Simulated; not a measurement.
SiW$_{3}$

Input

```
crystal:
  lattice:
    - [0.0, -5.2075323816, 0.0]
    - [-5.2075323816, 0.0, 0.0]
    - [0.0, 0.0, -5.2075323816]
  atoms:
    - { symbol: Si, position: [0.0264781498, 0.0264781498, 0.0] }
    - { symbol: Si, position: [0.4735218502, 0.4735218502, 0.5] }
    - { symbol: W, position: [0.5055199018, 0.5055199018, 0.0] }
    - { symbol: W, position: [0.9944800982, 0.9944800982, 0.5] }
    - { symbol: W, position: [0.513805248, -0.0055199018, 0.0] }
    - { symbol: W, position: [-0.013805248, 0.5055199018, 0.5] }
    - { symbol: W, position: [-0.0055199018, 0.513805248, 0.0] }
    - { symbol: W, position: [0.5055199018, -0.013805248, 0.5] }
basis:
  ecutwfc: 420
kpoints:
  mp_grid: { grid: [10, 10, 10] }
hamiltonian:
  xc: pbe
scf:
  occupations: { method: gaussian, width: 0.15 }
output:
  forces: true
  stress: true
  eigenvalues: true
  write_density: true
  write_potential: true
  elf: true
  volumetric_format: npy
```

Launched as:

```sh
dft run input.yaml --threads 2 --pin off --max-ram 5120MiB --backend cpu --events-out ev --progress --plain --runs-dir out
```

Below, planes, directions and counts refer to the conventional cell (a = 7.36 Å, b = 7.36 Å, c = 5.21 Å, α = 90.00°, β = 90.00°, γ = 90.00°).

Space group Cmcm; a cell that goes back to a database of computed crystals (as listed there, or changed since), not necessarily the ambient phase; not relaxed (largest force 1.3 eV/Å).

These are results of DFT PBE, scalar-relativistic, plane waves, PAW, not measurements.

Core electrons are frozen (PAW), and the valence fields are smoothed inside the atomic spheres.

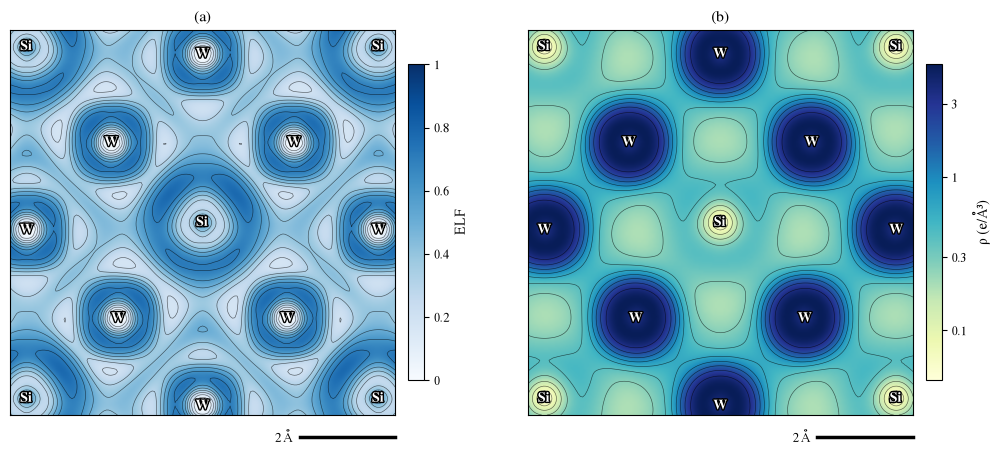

Figure 1. (a) electron localisation function; (b) valence pseudo-density on the (001) plane of the conventional cell.

> What do the fields say about this system?

- The section cuts through Si and W sites.
- Si–W (2.54 Å): ρ is about 0.47 e/Å³ halfway; the ELF peaks at about 0.80 in the valence shell of Si, 0.9 Å from its nucleus, and is about 0.50 at the midpoint.
- W–W (2.55 Å): the density is about 0.61 e/Å³ at the midpoint; the ELF is about 0.45 at the midpoint.
- W–W (2.66 Å): ρ is about 0.49 e/Å³ halfway; the ELF is about 0.40 at the midpoint.
- Si–W (2.67 Å): the density is about 0.35 e/Å³ at the midpoint; the ELF peaks at about 0.70 in the valence shell of Si, 0.9 Å from its nucleus, and is about 0.40 at the midpoint.
- Between the atoms the lowest density in this plane is 0.19 e/Å³.
- The features right at W lie inside the PAW spheres, where the map follows smoothed inner orbitals and isn't to be read closely.

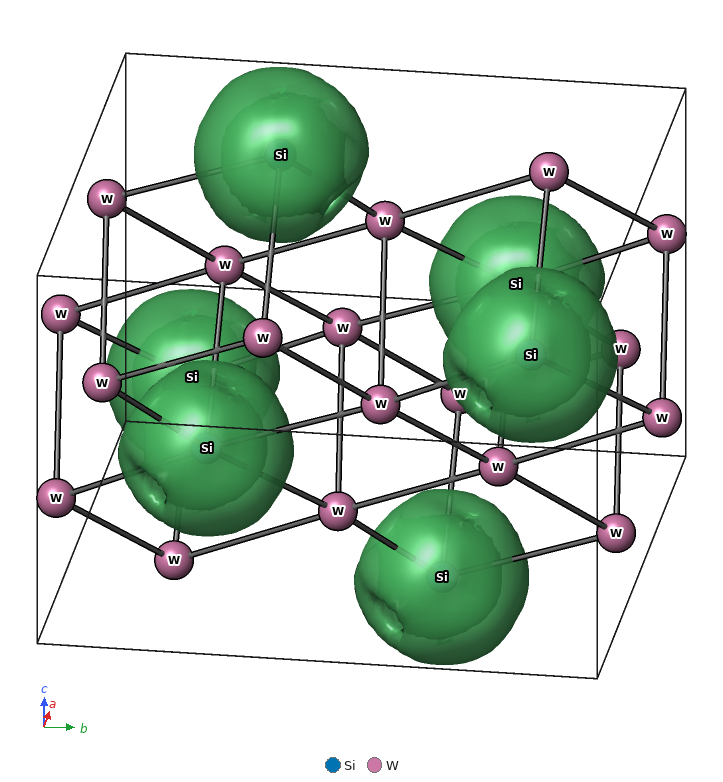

Figure 2. Isosurface of the electron localisation function at 0.65 (green), seen at an oblique angle. Only the valence region is drawn (cores and ρ < 0.01 e/Å³ removed). Sticks mark near contacts.

> Identify the bonds, lone pairs and shells in this picture.

The surface consists of four regions wrapped around Si (the valence shell of each), counted in one cell of 16 atoms. Regions shared between cells count once.

> Metal or insulator at this level of theory?

It is metallic or semimetallic at this level of theory: no gap opens.

Cost: the PBE single point behind this (8 atoms in its input) needed 41 s of wall time on 2 threads of Arm Neoverse V2, with a peak memory of 1.1 GiB. The host was shared, and the program was a development build.
